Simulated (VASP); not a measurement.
**A series of single points on Ti3Si**

System: Ti3Si (Fm-3m, 4 atoms in the cell).
Method: Kohn-Sham DFT of a periodic cell, PBEsol, VASP PAW PBE potentials, recommended, no spin polarisation (VASP 6.6.1).

The 7 runs differ only in the geometry, by an even scaling of the cell at fixed fractional positions. The structure derives from a Materials Project entry.

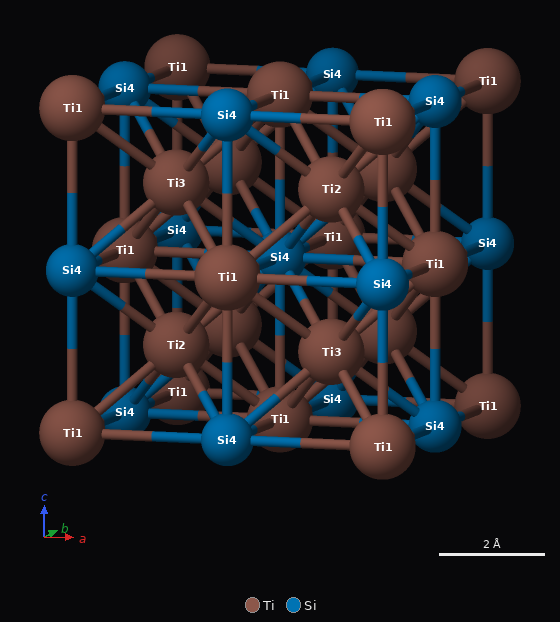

Figure 1. The structure of run 4 (ball-and-stick view of the cell 4 times as large as that of the calculation, set on its symmetry axes, seen slightly off an axis; atoms are numbered from 1 in the order of the input).

## INCAR of run 4
```
SYSTEM = Ti3Si
  PREC = Accurate
  ENCUT = 520
  EDIFF = 1E-7
  ISMEAR = -1
  SIGMA = 0.05
  LREAL = .False.
  LASPH = .True.
  NELM = 80
  ALGO = Normal
  ISIF = 2
  LWAVE = .False.
  LCHARG = .False.
  GGA = PS
  NBANDS = 28
```

## KPOINTS of run 4
```
Automatic mesh
0
Gamma
  7 7 7
  0 0 0
```

## POSCAR of run 4
```
Ti3Si
1.0
    0.0000000000      3.1443560000      3.1443560000
    3.1443560000      0.0000000000      3.1443560000
    3.1443560000      3.1443560000      0.0000000000
Ti Si
3 1
Direct
    0.0000000000      0.0000000000      0.0000000000
    0.2500000000      0.2500000000      0.2500000000
    0.7500000000      0.7500000000      0.7500000000
    0.5000000000      0.5000000000      0.5000000000
```

Command:
```bash
cat potpaw_PBE.64/Ti_sv/POTCAR potpaw_PBE.64/Si/POTCAR > POTCAR
mpirun -np 1 vasp_std > vasp.out
```

Run 2 differs from it as follows:
```diff
-    0.0000000000      3.1443560000      3.1443560000
-    3.1443560000      0.0000000000      3.1443560000
-    3.1443560000      3.1443560000      0.0000000000
+    0.0000000000      3.1018594933      3.1018594933
+    3.1018594933      0.0000000000      3.1018594933
+    3.1018594933      3.1018594933      0.0000000000
```

## Results, with one run withheld

```csv
run,volume per atom (Å³),"free energy per atom, from the lowest run given (meV)",pressure (GPa)
1,14.611,1.87,3.51
2,14.922,?,?
3,15.233,0.00,−2.46
4,15.544,7.19,−5.03
5,15.855,19.12,−7.34
6,16.166,35.32,−9.43
7,16.477,55.38,−11.32
```

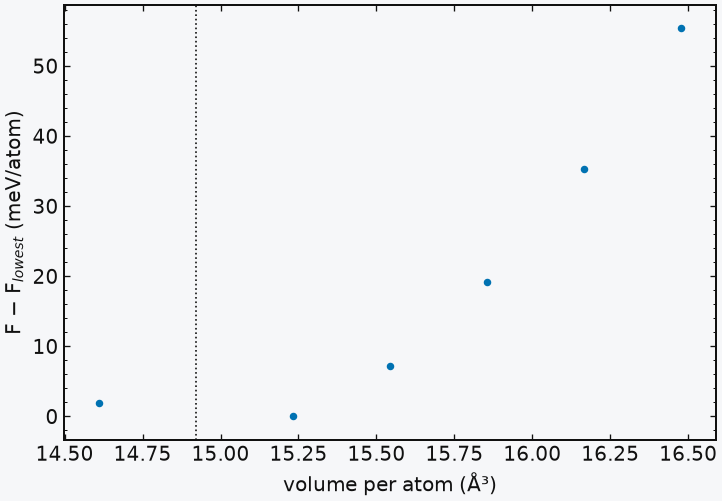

Figure 2. Free energy per atom of the runs given; the dotted line marks run 2.

What should run 2 give?

A cubic polynomial in V^(−2/3) (the Birch–Murnaghan form), fitted to the 6 runs given, misses them by under 0.01 meV per atom. With x = V^(−2/3) − 0.15998 Å⁻², it reads F = 9.966 − 5134.9 x + 5.5045e+05 x² − 1.5079e+05 x³ (meV per atom). At run 2 it gives −1.96 meV per atom, and the run itself gives −1.96. The slope of the fit gives a pressure −dF/dV of 0.43 GPa there, and the run prints 0.37 GPa. The two needn't agree exactly: the fit is approximate, and the printed stress carries an error of its own. The fit has its minimum at 14.967 Å³ per atom, where V d²F/dV² gives 141 GPa: the bulk modulus at this level, since symmetry fixes the shape and the positions.

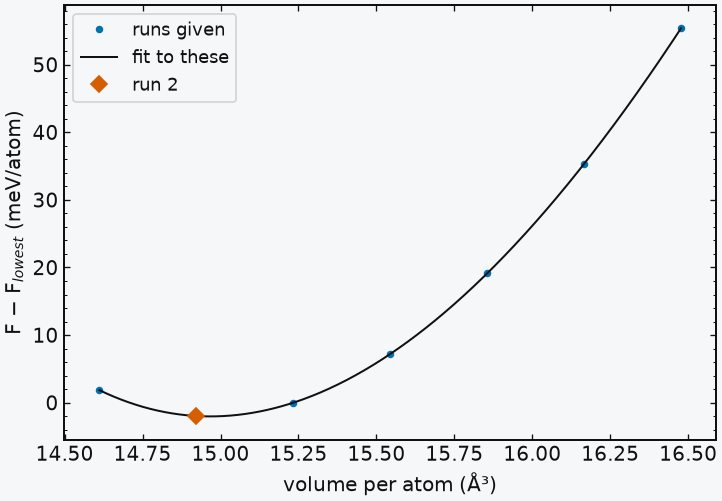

Figure 3. The fit and the withheld run.

## OSZICAR and lines of OUTCAR (run 2)
```
N       E                     dE             d eps       ncg     rms          rms(c)
DAV:   1     0.475510691714E+03    0.47551E+03   -0.19983E+04  1120   0.173E+03
DAV:   2     0.176585776807E+02   -0.45785E+03   -0.44943E+03  1120   0.508E+02
DAV:   3    -0.314671781877E+02   -0.49126E+02   -0.47914E+02  2012   0.147E+02
DAV:   4    -0.355708061482E+02   -0.41036E+01   -0.40700E+01  1672   0.360E+01
DAV:   5    -0.357581350031E+02   -0.18733E+00   -0.18719E+00  1724   0.686E+00    0.181E+01
DAV:   6    -0.321525402418E+02    0.36056E+01   -0.18802E+01  1588   0.356E+01    0.462E+00
DAV:   7    -0.322244694385E+02   -0.71929E-01   -0.13401E+00  1544   0.724E+00    0.316E+00
DAV:   8    -0.322520027282E+02   -0.27533E-01   -0.41350E-01  1428   0.464E+00    0.108E+00
DAV:   9    -0.322495500744E+02    0.24527E-02   -0.22947E-01  1572   0.482E+00    0.110E+00
DAV:  10    -0.322352130852E+02    0.14337E-01   -0.10395E-01  1572   0.373E+00    0.515E-01
DAV:  11    -0.322365181077E+02   -0.13050E-02   -0.14223E-02  1424   0.117E+00    0.766E-02
DAV:  12    -0.322365536950E+02   -0.35587E-04   -0.13182E-03  1592   0.323E-01    0.325E-02
DAV:  13    -0.322365450729E+02    0.86221E-05   -0.12933E-04  1576   0.102E-01    0.150E-02
DAV:  14    -0.322365406396E+02    0.44334E-05   -0.13290E-05  1612   0.278E-02    0.433E-03
DAV:  15    -0.322365408959E+02   -0.25634E-06   -0.76284E-07  1488   0.583E-03    0.153E-03
DAV:  16    -0.322365410133E+02   -0.11737E-06   -0.22732E-07  1072   0.268E-03    0.997E-04
DAV:  17    -0.322365409736E+02    0.39690E-07   -0.23946E-08   792   0.141E-03
   1 F= -.32236541E+02 E0= -.32202635E+02  d E =-.678113E-01
[... from OUTCAR:]
  free energy    TOTEN  =       -32.23654097 eV
  energy without entropy =      -32.16872971  energy(sigma->0) =      -32.20263534
 E-fermi :   9.6410     XC(G=0): -12.0604     alpha+bet :-18.1370
  free  energy   TOTEN  =       -32.2365409736 eV
  energy  without entropy=      -32.1687297138  energy(sigma->0) =      -32.20263534
```

Wall time of the runs with 4 atoms in the input: PBEsol single point, 34 s; PBEsol equation of state (6 runs), 21 to 48 s each. They ran on one MPI rank of Intel Xeon Platinum 8488C (Sapphire Rapids). This isn't a like-for-like benchmark. The hosts were shared with other jobs.
